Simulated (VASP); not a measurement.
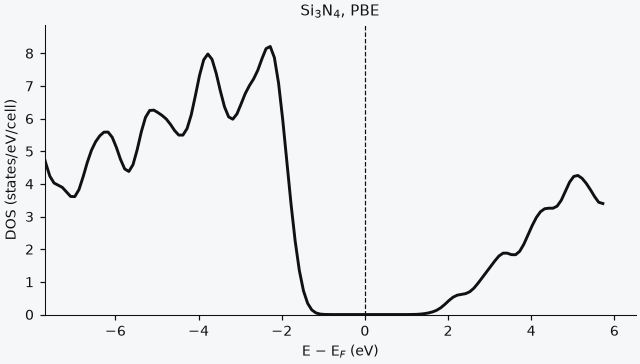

Density of states. Energies are counted from the Fermi level, put mid-gap where there is a gap. The DOS curve is built from the levels of the k mesh with Gaussians 0.55 eV wide, which also blur the band edges; ripples of that width can come from the mesh.

System: Si₃N₄, space group Fd-3m (No. 227), 14 atoms in the primitive cell; cubic a = 7.744 Å.

VASP; PBE, VASP PAW PBE potentials, release 64 (Si, N), no spin polarisation, no spin-orbit coupling, 6×6×6 k mesh, 520 eV cutoff.

Question: Is there a gap at the Fermi level, and how wide?

Answer: There is a gap; over the k points computed it is 3.40 eV.

LDA, GGA and most meta-GGA functionals understate gaps. The cell is at 5 GPa in this functional. The usual form of Si3N4 is hexagonal (α or β). The cell was derived from a database entry in an earlier step, so it needn't be the measured one.

Cost: the PBE band structure behind this (14 atoms in its input) took 3.6 min of wall time on 4 MPI ranks of Intel Xeon 6975P-C (Granite Rapids). The command was `mpirun -np 4 vasp_std > vasp.out`. The host was shared with other jobs, which can slow a run.
